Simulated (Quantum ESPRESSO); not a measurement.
**Density-of-states run of Cr (part 1 of 2)**

System: Cr (Im-3m, 1 atom in the cell).
Method: Kohn-Sham DFT of a periodic cell, revPBE, DFT+U, PseudoDojo 0.4 SR PBE stringent, spin-polarised (Quantum ESPRESSO 7.5).

The structure derives from a Materials Project entry. The run did not end well.

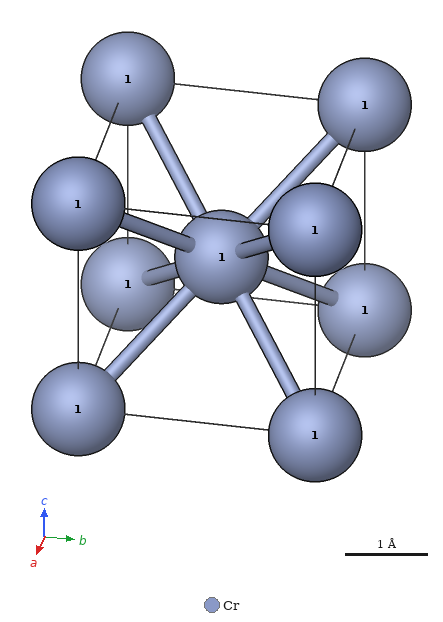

Figure 1. The structure (ball-and-stick view of the cell 2 times as large as that of the calculation, set on its symmetry axes, seen at an oblique angle; atoms are numbered from 1 in the order of the input). An atom can appear more than once, as a periodic image. Near neighbours in the periodic cell (some may lie outside the picture): Cr has 8 Cr at 2.57 Å.

## The input
```
&CONTROL
  calculation = 'scf'
  prefix = 'pwscf'
  outdir = './tmp'
  pseudo_dir = './pseudo'
  tprnfor = .true.
  tstress = .true.
  disk_io = 'low'
/
&SYSTEM
  ibrav = 0
  nat = 1
  ntyp = 1
  ecutwfc = 120
  nbnd = 16
  input_dft = 'revpbe'
  occupations = 'smearing'
  smearing = 'mv'
  degauss = 0.01469973
  nspin = 2
  starting_magnetization(1) = 0.2143
  starting_ns_eigenvalue(1,1,1) = 0.034
  starting_ns_eigenvalue(2,1,1) = 0.27
  starting_ns_eigenvalue(3,1,1) = 0.468
  starting_ns_eigenvalue(4,1,1) = 0.468
  starting_ns_eigenvalue(5,1,1) = 0.519
  starting_ns_eigenvalue(1,2,1) = 0.073
  starting_ns_eigenvalue(2,2,1) = 0.868
  starting_ns_eigenvalue(3,2,1) = 0.239
  starting_ns_eigenvalue(4,2,1) = 0.251
  starting_ns_eigenvalue(5,2,1) = 0.988
  nosym = .true.
/
&ELECTRONS
  conv_thr = 2d-10
  electron_maxstep = 120
  mixing_beta = 0.3
/
ATOMIC_SPECIES
Cr    51.9961 Cr.upf
CELL_PARAMETERS angstrom
  -1.4844496776    1.4844496776    1.4844496776
   1.4844496776   -1.4844496776    1.4844496776
   1.4844496776    1.4844496776   -1.4844496776
ATOMIC_POSITIONS crystal
Cr     0.0000000000    0.0000000000    0.0000000000
K_POINTS automatic
5 5 5 0 0 0
HUBBARD {ortho-atomic}
U Cr-3d 4.0
```

Command:
```bash
OMP_NUM_THREADS=1 pw.x -in pw.in > pw.out
```

## Output
```
This program is part of the open-source Quantum ESPRESSO suite
     for quantum simulation of materials; please cite
         "P. Giannozzi et al., J. Phys.:Condens. Matter 21 395502 (2009);
         "P. Giannozzi et al., J. Phys.:Condens. Matter 29 465901 (2017);
         "P. Giannozzi et al., J. Chem. Phys. 152 154105 (2020);
          URL
     in publications or presentations arising from this work. More details at

     IMPORTANT: XC functional enforced from input :
     Exchange-correlation= REVPBE
                           (   1   4   4   4   0   0   0)
     Any further DFT definition will be discarded
     Please, verify this is what you really want

     G-vector sticks info
     --------------------
     sticks:   dense  smooth     PW     G-vecs:    dense   smooth      PW
     Sum         841     841    277                15683    15683    2899

     Using Slab Decomposition

     bravais-lattice index     =            0
     lattice parameter (alat)  =       4.8588  a.u.
     unit-cell volume          =      88.2984 (a.u.)^3
     number of atoms/cell      =            1
     number of atomic types    =            1
     number of electrons       =        14.00
     number of Kohn-Sham states=           16
     kinetic-energy cutoff     =     120.0000  Ry
     charge density cutoff     =     480.0000  Ry
     scf convergence threshold =      2.0E-10
     mixing beta               =       0.3000
     number of iterations used =            8  plain     mixing
     Exchange-correlation= REVPBE
                           (   1   4   4   4   0   0   0)
     Hubbard projectors: ortho-atomic
     Hubbard parameters of DFT+U (Dudarev formulation) in eV:
     U(Cr-3d) =  4.0000

     Internal variables: lda_plus_u =T, lda_plus_u_kind = 0

     Internal variables: orbital_resolved =F, hub_pot_fix =F, apply_U = F

     celldm(1)=   4.858755  celldm(2)=   0.000000  celldm(3)=   0.000000
     celldm(4)=   0.000000  celldm(5)=   0.000000  celldm(6)=   0.000000

     crystal axes: (cart. coord. in units of alat)
               a(1) = (  -0.577350   0.577350   0.577350 )
               a(2) = (   0.577350  -0.577350   0.577350 )
               a(3) = (   0.577350   0.577350  -0.577350 )

     reciprocal axes: (cart. coord. in units 2 pi/alat)
               b(1) = ( -0.000000  0.866025  0.866025 )
               b(2) = (  0.866025 -0.000000  0.866025 )
               b(3) = (  0.866025  0.866025  0.000000 )

     PseudoPot. # 1 for Cr read from file:
     Cr.upf
     Pseudo is Norm-conserving + core correction, Zval = 14.0
     Generated using ONCVPSP code by D. R. Hamann
     Using radial grid of 1638 points,  6 beta functions with:
                l(1) =   0
                l(2) =   0
                l(3) =   1
                l(4) =   1
                l(5) =   2
                l(6) =   2

     atomic species   valence    mass     pseudopotential
     Cr               14.00    51.99610     Cr( 1.00)

     Starting magnetic structure
     atomic species   magnetization
     Cr              0.214

     No symmetry found

   Cartesian axes

     site n.     atom                  positions (alat units)
         1        Cr     tau(   1) = (   0.0000000   0.0000000   0.0000000  )

     number of k points=    63  Marzari-Vanderbilt smearing, width (Ry)=  0.0147
                       cart. coord. in units 2pi/alat
        k(    1) = (   0.0000000   0.0000000   0.0000000), wk =   0.0080000
        k(    2) = (   0.1732051   0.1732051   0.0000000), wk =   0.0160000
        k(    3) = (   0.3464102   0.3464102   0.0000000), wk =   0.0160000
        k(    4) = (   0.1732051  -0.0000000   0.1732051), wk =   0.0160000
        k(    5) = (   0.3464102   0.1732051   0.1732051), wk =   0.0160000
        k(    6) = (   0.5196152   0.3464102   0.1732051), wk =   0.0160000
        k(    7) = (  -0.1732051  -0.3464102   0.1732051), wk =   0.0160000
        k(    8) = (   0.0000000  -0.1732051   0.1732051), wk =   0.0160000
        k(    9) = (   0.3464102  -0.0000000   0.3464102), wk =   0.0160000
        k(   10) = (   0.5196152   0.1732051   0.3464102), wk =   0.0160000
        k(   11) = (   0.6928203   0.3464102   0.3464102), wk =   0.0160000
        k(   12) = (   0.0000000  -0.3464102   0.3464102), wk =   0.0160000
        k(   13) = (   0.1732051  -0.1732051   0.3464102), wk =   0.0160000
        k(   14) = (  -0.0000000   0.1732051   0.1732051), wk =   0.0160000
        k(   15) = (   0.1732051   0.3464102   0.1732051), wk =   0.0160000
        k(   16) = (   0.3464102   0.5196152   0.1732051), wk =   0.0160000
        k(   17) = (  -0.3464102  -0.1732051   0.1732051), wk =   0.0160000
        k(   18) = (  -0.1732051   0.0000000   0.1732051), wk =   0.0160000
        k(   19) = (   0.1732051   0.1732051   0.3464102), wk =   0.0160000
        k(   20) = (   0.3464102   0.3464102   0.3464102), wk =   0.0160000
        k(   21) = (   0.5196152   0.5196152   0.3464102), wk =   0.0160000
        k(   22) = (  -0.1732051  -0.1732051   0.3464102), wk =   0.0160000
        k(   23) = (   0.0000000   0.0000000   0.3464102), wk =   0.0160000
        k(   24) = (   0.3464102   0.1732051   0.5196152), wk =   0.0160000
        k(   25) = (   0.5196152   0.3464102   0.5196152), wk =   0.0160000
        k(   26) = (   0.6928203   0.5196152   0.5196152), wk =   0.0160000
        k(   27) = (   0.0000000  -0.1732051   0.5196152), wk =   0.0160000
        k(   28) = (   0.1732051   0.0000000   0.5196152), wk =   0.0160000
        k(   29) = (  -0.3464102   0.1732051  -0.1732051), wk =   0.0160000
        k(   30) = (  -0.1732051   0.3464102  -0.1732051), wk =   0.0160000
        k(   31) = (  -0.0000000   0.5196152  -0.1732051), wk =   0.0160000
        k(   32) = (  -0.6928203  -0.1732051  -0.1732051), wk =   0.0160000
        k(   33) = (  -0.5196152   0.0000000  -0.1732051), wk =   0.0160000
        k(   34) = (  -0.1732051   0.1732051   0.0000000), wk =   0.0160000
        k(   35) = (   0.0000000   0.3464102   0.0000000), wk =   0.0160000
        k(   36) = (   0.1732051   0.5196152   0.0000000), wk =   0.0160000
        k(   37) = (  -0.5196152  -0.1732051   0.0000000), wk =   0.0160000
        k(   38) = (  -0.3464102   0.0000000   0.0000000), wk =   0.0160000
        k(   39) = (  -0.0000000   0.3464102   0.3464102), wk =   0.0160000
        k(   40) = (   0.1732051   0.5196152   0.3464102), wk =   0.0160000
        k(   41) = (   0.3464102   0.6928203   0.3464102), wk =   0.0160000
        k(   42) = (  -0.3464102   0.0000000   0.3464102), wk =   0.0160000
        k(   43) = (  -0.1732051   0.1732051   0.3464102), wk =   0.0160000
        k(   44) = (   0.1732051   0.3464102   0.5196152), wk =   0.0160000
        k(   45) = (   0.3464102   0.5196152   0.5196152), wk =   0.0160000
        k(   46) = (   0.5196152   0.6928203   0.5196152), wk =   0.0160000
        k(   47) = (  -0.1732051   0.0000000   0.5196152), wk =   0.0160000
        k(   48) = (   0.0000000   0.1732051   0.5196152), wk =   0.0160000
        k(   49) = (   0.3464102   0.3464102   0.6928203), wk =   0.0160000
        k(   50) = (   0.5196152   0.5196152   0.6928203), wk =   0.0160000
        k(   51) = (   0.6928203   0.6928203   0.6928203), wk =   0.0160000
        k(   52) = (   0.0000000   0.0000000   0.6928203), wk =   0.0160000
        k(   53) = (   0.1732051   0.1732051   0.6928203), wk =   0.0160000
        k(   54) = (  -0.3464102   0.3464102  -0.0000000), wk =   0.0160000
        k(   55) = (  -0.1732051   0.5196152  -0.0000000), wk =   0.0160000
        k(   56) = (  -0.0000000   0.6928203  -0.0000000), wk =   0.0160000
        k(   57) = (  -0.6928203   0.0000000  -0.0000000), wk =   0.0160000
        k(   58) = (  -0.5196152   0.1732051  -0.0000000), wk =   0.0160000
        k(   59) = (  -0.1732051   0.3464102   0.1732051), wk =   0.0160000
        k(   60) = (   0.0000000   0.5196152   0.1732051), wk =   0.0160000
        k(   61) = (   0.1732051   0.6928203   0.1732051), wk =   0.0160000
        k(   62) = (  -0.5196152   0.0000000   0.1732051), wk =   0.0160000
        k(   63) = (  -0.3464102   0.1732051   0.1732051), wk =   0.0160000

     Dense  grid:    15683 G-vectors     FFT dimensions: (  36,  36,  36)

     Generating pointlists ...
     new r_m :   0.4125 (alat units)  2.0042 (a.u.) for type    1

     Initial potential from superposition of free atoms

     starting charge      13.9986, renormalised to      14.0000

     STARTING HUBBARD OCCUPATIONS:

     =================== HUBBARD OCCUPATIONS ===================
     ------------------------ ATOM    1 ------------------------
     Tr[ns(  1)] (up, down, total) =   5.00000  0.00000  5.00000
     Atomic magnetic moment for atom   1 =   5.00000
     SPIN  1
     eigenvalues:
       1.000  1.000  1.000  1.000  1.000
     eigenvectors (columns):
       1.000  0.000  0.000  0.000  0.000
       0.000  1.000  0.000  0.000  0.000
       0.000  0.000  1.000  0.000  0.000
       0.000  0.000  0.000  1.000  0.000
       0.000  0.000  0.000  0.000  1.000
     occupation matrix ns (before diag.):
       1.000  0.000  0.000  0.000  0.000
       0.000  1.000  0.000  0.000  0.000
       0.000  0.000  1.000  0.000  0.000
       0.000  0.000  0.000  1.000  0.000
       0.000  0.000  0.000  0.000  1.000
     SPIN  2
     eigenvalues:
       0.000  0.000  0.000  0.000  0.000
     eigenvectors (columns):
       1.000  0.000  0.000  0.000  0.000
       0.000  1.000  0.000  0.000  0.000
       0.000  0.000  1.000  0.000  0.000
       0.000  0.000  0.000  1.000  0.000
       0.000  0.000  0.000  0.000  1.000
     occupation matrix ns (before diag.):
       0.000  0.000  0.000  0.000  0.000
       0.000  0.000  0.000  0.000  0.000
       0.000  0.000  0.000  0.000  0.000
       0.000  0.000  0.000  0.000  0.000
       0.000  0.000  0.000  0.000  0.000

     Number of occupied Hubbard levels =    5.0000

     Atomic wfc used for Hubbard projectors are orthogonalized

     Starting wfcs are   10 randomized atomic wfcs +    6 random wfcs

     Self-consistent Calculation

     iteration #  1     ecut=   120.00 Ry     beta= 0.30
     Davidson diagonalization with overlap
     ethr =  1.00E-02,  avg # of iterations =  5.8
```

Time and hardware: the Quantum ESPRESSO run behind this lasted 6.1 min of wall time on one thread of Intel Xeon Platinum 8581C (Emerald Rapids). The host was shared with other jobs.
